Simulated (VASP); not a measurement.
Phonon calculation of GaP (part 2 of 3)

Continued. System: GaP (P6₃mc, 4 atoms in the cell). Method: Kohn-Sham DFT of a periodic cell, LDA, VASP PAW LDA potentials, recommended, no spin polarisation (VASP 6.6.1); cutoff 520 eV, 5×5×3 k-mesh, Gaussian smearing of 0.01 eV. The structure derives from a Materials Project entry.

Geometry of the input (Å; fractional positions):
```
3.8417  0.0000  0.0000
-1.9209  3.3270  0.0000
0.0000  0.0000  6.3329
Ga 0.6667  0.3333  0.5000
Ga 0.3333  0.6667  0.0001
P  0.6667  0.3333  0.8740
P  0.3333  0.6667  0.3740
```

OSZICAR, continued
```
RMM:  42    -0.597152892897E-01    0.16600E-07    0.23758E-06  1359   0.221E-04    0.254E-07
RMM:  43    -0.597153032892E-01   -0.13999E-07    0.24173E-06  1358   0.221E-04    0.212E-07
RMM:  44    -0.597152917991E-01    0.11490E-07    0.23646E-06  1364   0.221E-04    0.331E-07
RMM:  45    -0.597152973873E-01   -0.55882E-08    0.24944E-06  1371   0.221E-04    0.230E-07
RMM:  46    -0.597152792518E-01    0.18135E-07    0.24510E-06  1367   0.221E-04    0.347E-07
RMM:  47    -0.597152944346E-01   -0.15183E-07    0.25670E-06  1376   0.221E-04    0.243E-07
RMM:  48    -0.597152864407E-01    0.79938E-08    0.23601E-06  1375   0.221E-04    0.307E-07
RMM:  49    -0.597153177176E-01   -0.31277E-07    0.23092E-06  1380   0.221E-04    0.259E-07
RMM:  50    -0.597152855650E-01    0.32153E-07    0.23687E-06  1379   0.221E-04    0.257E-07
RMM:  51    -0.597153136990E-01   -0.28134E-07    0.23202E-06  1380   0.221E-04    0.327E-07
RMM:  52    -0.597152762574E-01    0.37442E-07    0.24273E-06  1384   0.221E-04    0.226E-07
RMM:  53    -0.597152999758E-01   -0.23718E-07    0.24252E-06  1384   0.221E-04    0.317E-07
RMM:  54    -0.597153081068E-01   -0.81310E-08    0.21438E-06  1387   0.221E-04    0.225E-07
RMM:  55    -0.597152899859E-01    0.18121E-07    0.25404E-06  1384   0.221E-04    0.269E-07
RMM:  56    -0.597153065225E-01   -0.16537E-07    0.22692E-06  1390   0.221E-04    0.227E-07
RMM:  57    -0.597152907635E-01    0.15759E-07    0.25908E-06  1390   0.221E-04    0.266E-07
 Linear response finished
```

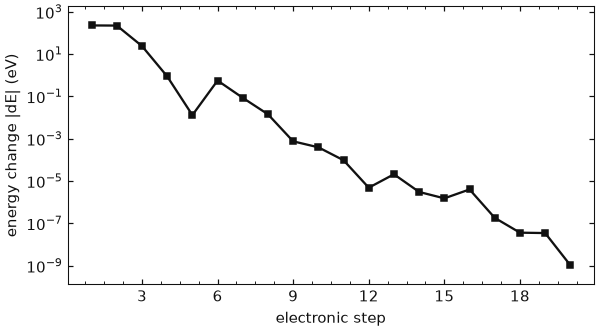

Figure 1. Convergence of the self-consistent field: energy change |dE| against the electronic step. It takes 20 electronic steps. The density is held fixed in the first few steps, and dE rises again when its update begins.

Parts of OUTCAR
```
SYSTEM = GaP
   EDIFF = 1E-8
   ENCUT = 520
   IBRION = 8
   ISIF = 2
   ISMEAR = 0
   LASPH = .True.
   LREAL = .False.
   NELM = 100
   NSW = 1
   PREC = Accurate

 ion  position               nearest neighbor table
   1  0.667  0.333  0.500-   4 2.36   4 2.36   4 2.36   3 2.37
   2  0.333  0.667  0.000-   3 2.36   3 2.36   3 2.36   4 2.37
   3  0.667  0.333  0.874-   2 2.36   2 2.36   2 2.36   1 2.37
   4  0.333  0.667  0.374-   1 2.36   1 2.36   1 2.36   2 2.37

  LATTYP: Found a hexagonal cell.
 ALAT       =     3.8417200000
 C/A-ratio  =     1.6484621472

  Lattice vectors:

 A1 = (   3.8417200000,   0.0000000000,   0.0000000000)
 A2 = (  -1.9208600000,   3.3270300000,   0.0000000000)
 A3 = (   0.0000000000,   0.0000000000,   6.3329300000)

Analysis of symmetry for initial positions (statically):
=====================================================================
 Subroutine PRICEL returns:
 Original cell was already a primitive cell.

 Routine SETGRP: Setting up the symmetry group for a
 hexagonal supercell.

 Subroutine GETGRP returns: Found 12 space group operations
 (whereof  6 operations were pure point group operations)
 out of a pool of 24 trial point group operations.

The static configuration has the point symmetry C_3v.
 The point group associated with its full space group is C_6v.

Analysis of symmetry for dynamics (positions and initial velocities):
=====================================================================
 Subroutine PRICEL returns:
 Original cell was already a primitive cell.

 Routine SETGRP: Setting up the symmetry group for a
 hexagonal supercell.

 Subroutine GETGRP returns: Found 12 space group operations
 (whereof  6 operations were pure point group operations)
 out of a pool of 24 trial point group operations.

The dynamic configuration has the point symmetry C_3v.
 The point group associated with its full space group is C_6v.

 Subroutine INISYM returns: Found 12 space group operations
 (whereof  6 operations are pure point group operations),
 and found     1 'primitive' translations

----------------------------------------------------------------------------------------

                                     Primitive cell

  volume of cell :      80.9445

  direct lattice vectors                    reciprocal lattice vectors
     3.841720000  0.000000000  0.000000000     0.260300074  0.150284187  0.000000000
    -1.920860000  3.327030000  0.000000000     0.000000000  0.300568375  0.000000000
     0.000000000  0.000000000  6.332930000     0.000000000  0.000000000  0.157904793

  length of vectors
     3.841720000  3.841722499  6.332930000     0.300568570  0.300568375  0.157904793

  position of ions in fractional coordinates (direct lattice)
     0.666666667  0.333333333  0.500050000
     0.333333333  0.666666667  0.000050000
     0.666666667  0.333333333  0.873950000
     0.333333333  0.666666667  0.373950000

  ion indices of the primitive-cell ions
   primitive index   ion index
                 1           1
                 2           2
                 3           3
                 4           4

----------------------------------------------------------------------------------------

 KPOINTS: k-points

Automatic generation of k-mesh.
 Grid dimensions read from file:
 generate k-points for:    5    5    3

 Generating k-lattice:

  Cartesian coordinates                     Fractional coordinates (reciprocal lattice)
     0.052060015  0.030056837  0.000000000     0.200000000 -0.000000000  0.000000000
     0.000000000  0.060113675  0.000000000     0.000000000  0.200000000  0.000000000
     0.000000000  0.000000000  0.052634931     0.000000000  0.000000000  0.333333333

  Length of vectors
     0.060113714  0.060113675  0.052634931

  Shift w.r.t. Gamma in fractional coordinates (k-lattice)
     0.000000000  0.000000000  0.000000000

 Subroutine IBZKPT returns following result:
 ===========================================

 Found     10 irreducible k-points:

 Following reciprocal coordinates:
            Coordinates               Weight
  0.000000  0.000000  0.000000      1.000000
  0.200000 -0.000000  0.000000      6.000000
  0.400000 -0.000000  0.000000      6.000000
  0.200000  0.200000  0.000000      6.000000
  0.400000  0.200000  0.000000      6.000000
  0.000000  0.000000  0.333333      2.000000
  0.200000 -0.000000  0.333333     12.000000
  0.400000 -0.000000  0.333333     12.000000
  0.200000  0.200000  0.333333     12.000000
  0.400000  0.200000  0.333333     12.000000
   k-points           NKPTS =     10   k-points in BZ     NKDIM =     10   number of bands    NBANDS=     22
   number of dos      NEDOS =    301   number of ions     NIONS =      4
   total plane-waves  NPLWV =  43200
   dimension x,y,z NGX =    30 NGY =   30 NGZ =   48
   dimension x,y,z NGXF=    60 NGYF=   60 NGZF=   96
   ions per type =               2   2
   NGX,Y,Z   is equivalent  to a cutoff of  12.98, 12.98, 12.60 a.u.
   NGXF,Y,Z  is equivalent  to a cutoff of  25.96, 25.96, 25.20 a.u.
 SYSTEM =  GaP
   PREC   = accura    normal or accurate (medium, high low for compatibility)
   ISTART =      0    job   : 0-new  1-cont  2-samecut
   ICHARG =      2    charge: 1-file 2-atom 10-const
   ISPIN  =      1    spin polarized calculation?
   LNONCOLLINEAR =      F non collinear calculations
   LSORBIT =      F    spin-orbit coupling
   LASPH  =      T    aspherical Exc in radial PAW
   ENCUT  =  520.0 eV  38.22 Ry    6.18 a.u.   7.14  7.14 11.78*2*pi/ulx,y,z
   NELM   =    100;   NELMIN=  2; NELMDL= -5     # of ELM steps
   EDIFF  = 0.1E-07   stopping-criterion for ELM
   LREAL  =      F    real-space projection
   EDIFFG = 0.1E-06   stopping-criterion for IOM
   NSW    =      1    number of steps for IOM
   IBRION =      8    ionic relax: 0-MD 1-quasi-New 2-CG
   NFREE  =      0    steps in history (QN), initial steepest desc. (CG)
   ISIF   =      2    stress and relaxation
   ISYM   =      2    0-nonsym 1-usesym 2-fastsym
   POTIM  = 0.5000    time-step for ionic-motion
   TEBEG  =    0.0;   TEEND  =   0.0 temperature during run
   PSTRESS=    0.0 pullay stress
   NELECT =      36.0000    total number of electrons
   NUPDOWN=      -1.0000    fix difference up-down
   EMIN   =  10.00;   EMAX   =-10.00  energy-range for DOS
   EFERMI =   0.00;   METHOD = LEGACY
   ISMEAR =     0;   SIGMA  =   0.01  broadening in eV -4-tet -1-fermi 0-gaus
   EFERMI_NEDOS =   21; number of points for ismear=-14 and -15
   IALGO  =     68    algorithm
   IMIX   =      4    mixing-type and parameters
     AMIX     =   0.40;   BMIX     =  1.00
     AMIX_MAG =   1.60;   BMIX_MAG =  1.00
  volume/ion in A,a.u.               =      20.24       136.56
  Fermi-wavevector in a.u.,A,eV,Ry     =   1.249626  2.361450 21.246375  1.561564
  Thomas-Fermi vector in A             =   2.383658
   LORBIT       =      0    0 simple, 1 ext, 2 COOP (PROOUT), +10 PAW based schemes
   GGA     = CA    functional components
   LHFCALC =     F    Hartree Fock is set to
   AEXX    =    0.0000 exact exchange contribution
   IVDW    =     0    specifies the selected vdW correction
   LEPSILON=     F    determine dielectric tensor
   LRPA    =     F    only Hartree local field effects (RPA)
 non-spin polarized calculation
 RMM-DIIS sequential band-by-band and
 Gauss-broadening in eV      SIGMA  =   0.01
  energy-cutoff  :      520.00
  volume of cell :       80.94
 maximum number of plane-waves:      2193
 NGX is ok and might be reduce to    30
   NGX = 15   NGY = 15   NGZ = 23

--------------------------------------- Ionic step        1  -------------------------------------------

 number of electron      35.9999989 magnetization

 Free energy of the ion-electron system (eV)
  ---------------------------------------------------
  ext. energy  EPLUGINS =         0.00000000
  ---------------------------------------------------
  free energy    TOTEN  =       -20.78944547 eV

  energy without entropy =      -20.78944547  energy(sigma->0) =      -20.78944547

 E-fermi :   4.7203     XC(G=0): -10.1573     alpha+bet :-10.8592

 val. band max:        4.6203880376   @ k =   0.0000   0.0000   0.0000
 cond. band min:       5.8208117988   @ k =   0.0000   0.0000   0.0000
 fundamental gap:      1.2004237613
 Fermi energy:         4.7202706943

 k-point     1 :       0.0000    0.0000    0.0000
  band No.  band energies     occupation
      1     -10.2792      2.00000
      2     -10.2038      2.00000
      3     -10.1976      2.00000
      4     -10.1976      2.00000
      5     -10.1834      2.00000
      6     -10.1834      2.00000
      7     -10.1148      2.00000
      8     -10.1148      2.00000
      9     -10.0948      2.00000
     10     -10.0948      2.00000
     11      -8.0062      2.00000
     12      -5.9350      2.00000
     13      -2.2141      2.00000
     14       3.3621      2.00000
     15       3.3622      2.00000
     16       4.4315      2.00000
     17       4.6204      2.00000
     18       4.6204      2.00000
     19       5.8208      0.00000
     20       6.2672      0.00000
     21       8.1578      0.00000
     22       8.2159      0.00000

 k-point     2 :       0.2000   -0.0000    0.0000
  band No.  band energies     occupation
      1     -10.2893      2.00000
      2     -10.2286      2.00000
      3     -10.1932      2.00000
      4     -10.1873      2.00000
      5     -10.1704      2.00000
      6     -10.1695      2.00000
      7     -10.1203      2.00000
      8     -10.1126      2.00000
      9     -10.1031      2.00000
     10     -10.0914      2.00000
     11      -7.5500      2.00000
     12      -5.5684      2.00000
     13      -2.0069      2.00000
     14       1.1437      2.00000
     15       2.1623      2.00000
     16       2.6898      2.00000
     17       3.8662      2.00000
     18       4.1331      2.00000
     19       6.6444      0.00000
     20       7.4365      0.00000
     21       8.7907      0.00000
     22       8.9274      0.00000

 k-point     3 :       0.4000   -0.0000    0.0000
  band No.  band energies     occupation
      1     -10.3070      2.00000
      2     -10.2733      2.00000
      3     -10.1798      2.00000
      4     -10.1769      2.00000
      5     -10.1492      2.00000
      6     -10.1478      2.00000
      7     -10.1298      2.00000
      8     -10.1136      2.00000
      9     -10.1011      2.00000
     10     -10.0846      2.00000
     11      -6.3864      2.00000
     12      -4.9558      2.00000
     13      -2.2665      2.00000
     14      -0.5454      2.00000
     15       0.2056      2.00000
     16       1.9456      2.00000
     17       2.4657      2.00000
     18       3.4918      2.00000
     19       6.0748      0.00000
     20       7.4210      0.00000
     21       8.4048      0.00000
     22       9.2044      0.00000

 k-point     4 :       0.2000    0.2000    0.0000
  band No.  band energies     occupation
      1     -10.2990      2.00000
      2     -10.2625      2.00000
      3     -10.1829      2.00000
      4     -10.1780      2.00000
      5     -10.1564      2.00000
      6     -10.1555      2.00000
      7     -10.1206      2.00000
      8     -10.1163      2.00000
      9     -10.1029      2.00000
     10     -10.0903      2.00000
     11      -6.7168      2.00000
     12      -5.0270      2.00000
     13      -2.0377      2.00000
     14       0.2399      2.00000
     15       0.4081      2.00000
     16       1.1879      2.00000
     17       2.8565      2.00000
     18       2.9959      2.00000
     19       7.7232      0.00000
     20       8.1097      0.00000
     21       8.6042      0.00000
     22       8.9531      0.00000

 k-point     5 :       0.4000    0.2000    0.0000
  band No.  band energies     occupation
      1     -10.3008      2.00000
      2     -10.2834      2.00000
      3     -10.1830      2.00000
      4     -10.1667      2.00000
      5     -10.1509      2.00000
      6     -10.1478      2.00000
      7     -10.1231      2.00000
      8     -10.1115      2.00000
      9     -10.1051      2.00000
     10     -10.0897      2.00000
     11      -5.7062      2.00000
     12      -5.0093      2.00000
     13      -2.0340      2.00000
     14      -1.2006      2.00000
     15       0.2195      2.00000
     16       1.0672      2.00000
     17       1.9100      2.00000
     18       2.1666      2.00000
     19       7.0595      0.00000
     20       8.2192      0.00000
     21       8.9390      0.00000
     22      10.3408      0.00000

 [... the levels of 4 k-points are left out ...]
```

The LDA phonon run behind this took 5.5 min of wall time on one MPI rank of Intel Xeon 6975P-C (Granite Rapids). Command: `mpirun -np 1 vasp_std > vasp.out`. The host was shared, so the time is rough.
